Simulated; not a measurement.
This input was run:

```yaml
crystal:
  lattice:
    - [6.107, -1.51855, 0.0]
    - [6.107, 1.51855, 0.0]
    - [-1.3859888959, 0.0, 5.630008738]
  atoms:
    - { symbol: Ga, position: [0.34134, 0.34134, 0.68598] }
    - { symbol: Ga, position: [0.65866, 0.65866, 0.31402] }
    - { symbol: Ga, position: [0.9095, 0.9095, 0.2054] }
    - { symbol: Ga, position: [0.0905, 0.0905, 0.7946] }
    - { symbol: O, position: [0.5041, 0.5041, 0.7434] }
    - { symbol: O, position: [0.4959, 0.4959, 0.2566] }
    - { symbol: O, position: [0.8267, 0.8267, 0.4368] }
    - { symbol: O, position: [0.1733, 0.1733, 0.5632] }
    - { symbol: O, position: [0.8355, 0.8355, 0.8902] }
    - { symbol: O, position: [0.1645, 0.1645, 0.1098] }
hamiltonian:
  xc: r2scan
  pseudopotentials: { kind: paw }
kpoints:
  mp_grid: { grid: [9, 9, 5] }
  band_path:
    path:
      - [[0.0, 0.5, 0.0], [0.0, 0.0, 0.0], [0.0, 0.0, -0.5]]
      - [[0.0, 0.5, -0.5], [0.0, 0.0, 0.0], [-0.5, -0.5, 0.5]]
      - [[-0.5, 0.0, 0.5], [0.0, 0.0, 0.0], [-0.5, -0.5, 0.0]]
      - [[-0.5, 0.0, 0.0], [0.0, 0.0, 0.0]]
    npoints: 10
scf:
  occupations: { method: fermi_dirac, width: 0.05 }
  n_extra_bands: 25
output:
  forces: true
  stress: true
  eigenvalues: true
  fatbands: false
```

System: Ga2O3, space group C2/m, 10 atoms in the primitive cell.

Method: r2SCAN, built-in PAW, no spin polarisation, no spin-orbit coupling, 9×9×5 k mesh, 500 eV cutoff.

Predict the main features of the band structure and density of states. The path is X–Γ–Y|L–Γ–Z|N–Γ–M|R–Γ.

A wide-gap semiconductor or insulator. The gap along this path is 3.10 eV, from the valence-band top at Z to the conduction-band bottom at Γ; the smallest direct gap, at Γ, is only slightly larger at 3.12 eV. At Γ the top valence band lies only 0.02 eV lower. The top valence level at Z is a single band, not degenerate (spin aside). The direct gaps are 3.12 eV at Γ and 6.60 eV at X. Within the window shown, the tallest peak of the filled states lies 0.8 eV under the valence-band top, at about 9.8 states per eV and cell.

The PAW data sets were made with another functional. LDA, GGA and most meta-GGA functionals understate gaps. In reduced coordinates of the cell that was run, X is (0, 0.5, 0), Y is (0, 0, −0.5), L is (0, 0.5, −0.5), Z is (−0.5, −0.5, 0.5), N is (−0.5, 0, 0.5), M is (−0.5, −0.5, 0) and R is (−0.5, 0, 0).

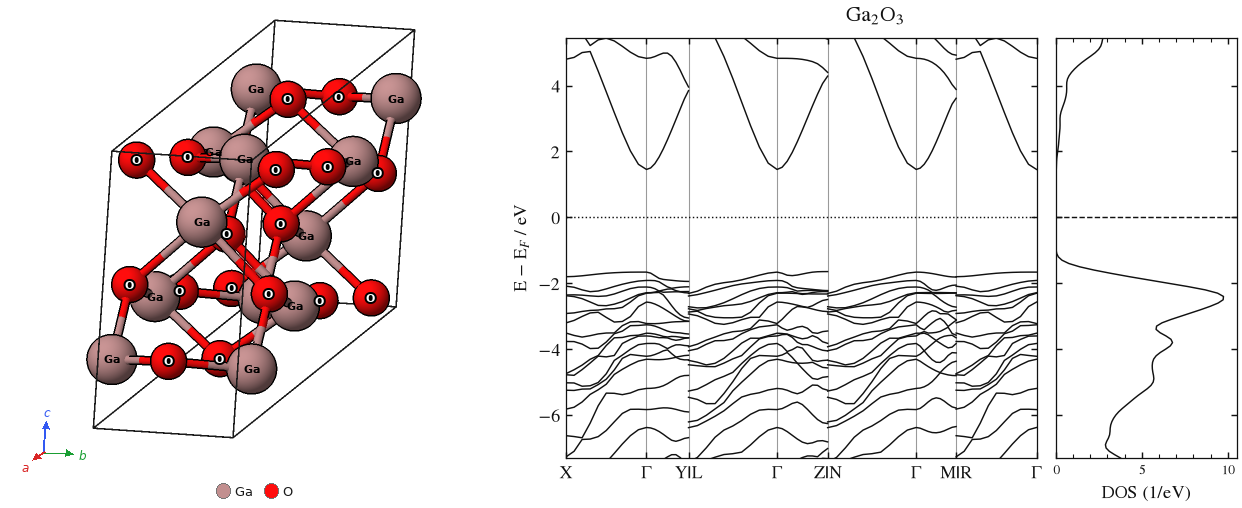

Band structure and density of states, beside the structure. Energies are counted from the Fermi level. The DOS curve is built from the levels of the k mesh with Gaussians 0.55 eV wide, which also blur the band edges; ripples of that width can come from the mesh.

Cost: the r2SCAN band structure behind this (10 atoms in its input) took 35 s on 4 threads of Arm Neoverse V2. The command was `dft run input.yaml --threads 4 --pin off --max-ram 11264MiB --backend cpu --events-out ev --progress --plain --runs-dir out`. The host was shared with other jobs. The program was a development build.
